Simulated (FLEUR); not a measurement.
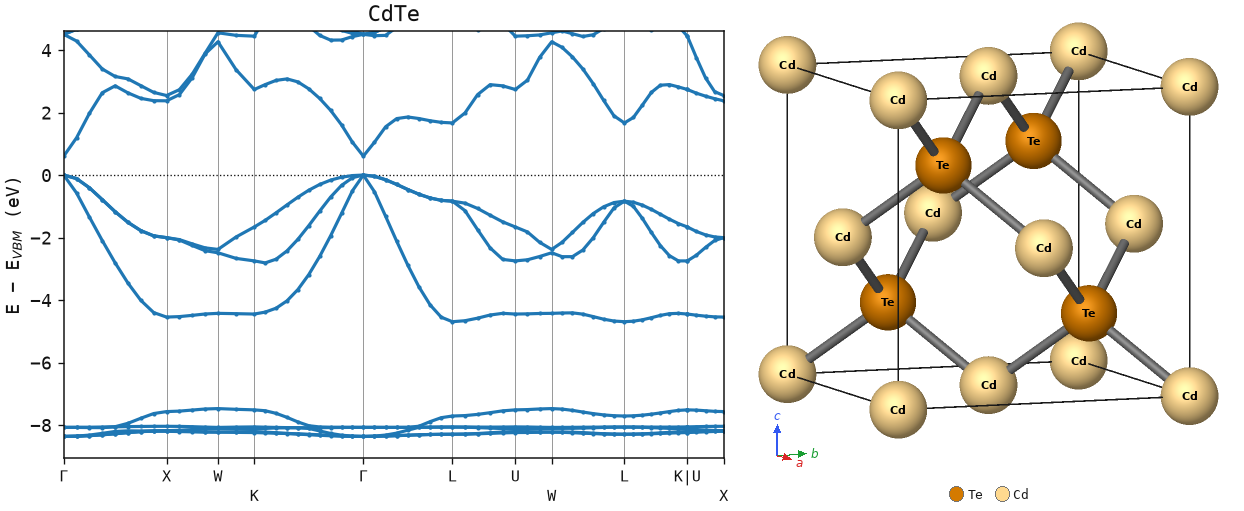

Band structure, beside the structure. Energies are counted from the top of the valence band. The path has few k points, so lines between them are rough.

System: zincblende CdTe, space group F-43m (No. 216), 2 atoms in the primitive cell.

```cif
data_structure
_symmetry_space_group_name_H-M 'F-43m'
_symmetry_Int_Tables_number 216
_cell_length_a 6.4100
_cell_length_b 6.4100
_cell_length_c 6.4100
_cell_angle_alpha 90.000
_cell_angle_beta 90.000
_cell_angle_gamma 90.000
_cell_volume 263.37
loop_
_atom_site_label
_atom_site_type_symbol
_atom_site_symmetry_multiplicity
_atom_site_Wyckoff_symbol
_atom_site_fract_x
_atom_site_fract_y
_atom_site_fract_z
_atom_site_occupancy
Te1 Te 4 c 0.25000 0.25000 0.25000 1
Cd1 Cd 4 a 0.00000 0.00000 0.00000 1
```

Level of theory: LDA (Moruzzi-Janak-Williams), all-electron, no spin polarisation, no spin-orbit coupling, 7×7×7 k mesh; code FLEUR MaX-R8.1 (later development tree).

### Is there a gap? Give its size, its kind and where the band edges lie.

A semiconductor. The gap along this path is 0.60 eV and direct: both edges lie at Γ.

### How much do the top valence band and the lowest conduction band disperse along the path?

The top valence band spans 2.4 eV and the lowest conduction band 3.7 eV.

Spin-orbit coupling is left out, which matters for Te. LDA, GGA and most meta-GGA functionals understate gaps.

Time and hardware: the MJW band structure behind this (2 atoms in its input) took 46 s of wall time on one thread of AMD EPYC 9R45 (Zen 5). Launch command: `inpgen -f crystal.txt -profile fastHighL; fleur_MPI; fleur_MPI (bands)`. The host was shared, so the time is rough.
